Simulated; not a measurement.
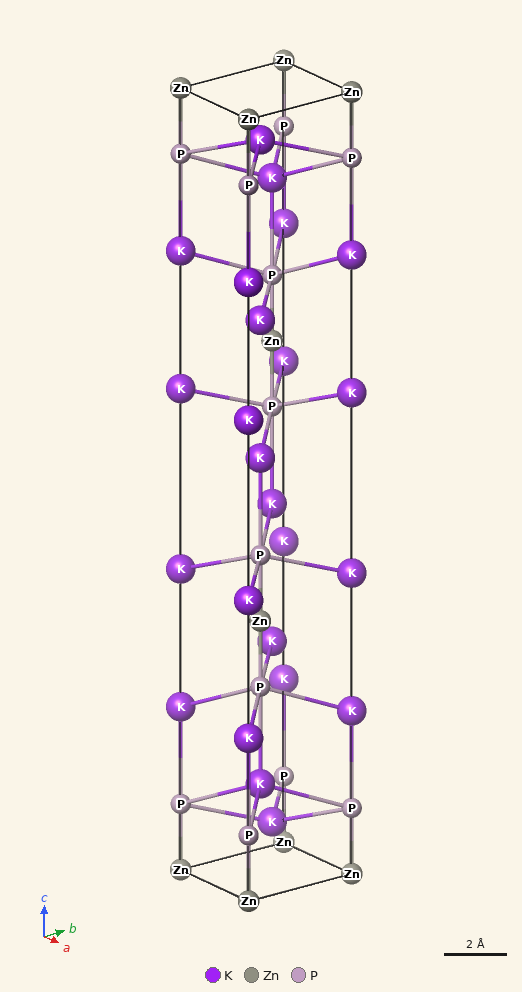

Ball-and-stick drawing of the structure, looking slightly off an axis. The edges of the conventional unit cell are marked.

K$_{4}$ZnP$_{2}$, space group R-3m (No. 166), a = 5.634 Å, b = 5.634 Å, c = 26.096 Å, α = 90.00°, β = 90.00°, γ = 120.00°. Its origin is a structure as deposited in the Crystallography Open Database. Earlier steps of the study may have refined or changed the cell and positions. A calculation with the program used it as input.

This one geometry was computed with an electronic-structure code (DFT, plane waves, PAW) at four levels of theory: PBE0, PBE, r2SCAN and HSE06. It was relaxed beforehand with r2SCAN.

Question: How does the band gap change with the level of theory?

Answer: PBE: a gap of 1.00 eV, indirect; r2SCAN: a gap of 1.34 eV, indirect; HSE06: a gap of 1.63 eV, indirect; PBE0: a gap of 2.27 eV, indirect.

Question: Collect the results in a table.

Answer:
| level | cutoff (eV) | k-mesh of the run's cell | gap (eV) | pressure (GPa) |
| --- | --- | --- | --- | --- |
| PBE0 | 420 | 4×4×4 | 2.27 | 0.3 |
| PBE | 420 | 6×6×6 | 1.00 | 0.6 |
| r2SCAN | 500 | 6×6×6 | 1.34 | 0.0 |
| HSE06 | 420 | 4×4×4 | 1.63 | 0.3 |

Gaps are taken on the k-mesh, the band path or extra points of each run.

Time and hardware: 4 timed runs behind this (inputs of 7 atoms) needed 9.3 to 85 s of wall time each, on 2 threads of AMD EPYC 7R13 (Zen 3), plus one NVIDIA H100 GPU for 2 of the runs. The hosts were shared with other jobs. The program was a development build.
